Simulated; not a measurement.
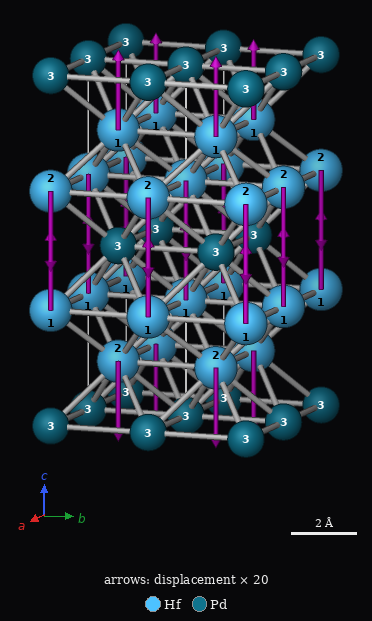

A relaxation of solid Hf2Pd (set up in I4/mmm) (coarse preliminary run). The starting structure is drawn; purple arrows show the displacements (the part carried along by the change of the cell is left out), magnified 20 times.

Style: ball-and-stick. Shown: the conventional cell (2 times the calculation's cell), repeated 2 × 2 × 1 with one cell outlined, slightly off an axis. Lengths and directions refer to the drawn axes.

The calculation used an electronic-structure code, DFT PBEsol, scalar-relativistic, plane waves, PAW. Settings: plane-wave cutoff 420 eV; k-point mesh 8 × 8 × 8; occupations gaussian; smearing width 0.1 eV; no spin polarisation; cell and atoms relaxed; force threshold 0.05 eV/Å; at most 80 steps.

### Describe the change and its energy.

The largest moves relative to the cell, 0.13 Å, are those of Hf1 and Hf2. Hf2 goes along −c. Pd stays in place. The drawn cell changes as follows: a = b 3.251 → 3.261 Å (+0.3 %), c 11.061 → 10.609 Å (−4.1 %); the volume changes by −3.5 %. Near-neighbour distances that change, for instance: Hf1–Hf2 3.761 → 3.352 Å, Hf1–Hf2 (another image) 2.901 → 3.022 Å, Hf1–Pd3 2.970 → 2.851 Å, Pd3–Pd3 3.251 → 3.261 Å. The space group stays I4/mmm (No. 139). After 4 accepted moves (5 points after the start) the energy has fallen by 125 meV per atom. The largest force component goes from 2.5 to 0.0073 eV/Å. Pressure: −2.76 GPa at the start and 0.05 GPa at the end. At 1 point the geometry stayed and the basis and grid were re-selected for the new cell (energy shift of 0.2 meV per atom at most each time).

Cost: the PBEsol cell relaxation behind this (3 atoms in its input) took 38 s on one thread (processor not recorded). The program was a development build.
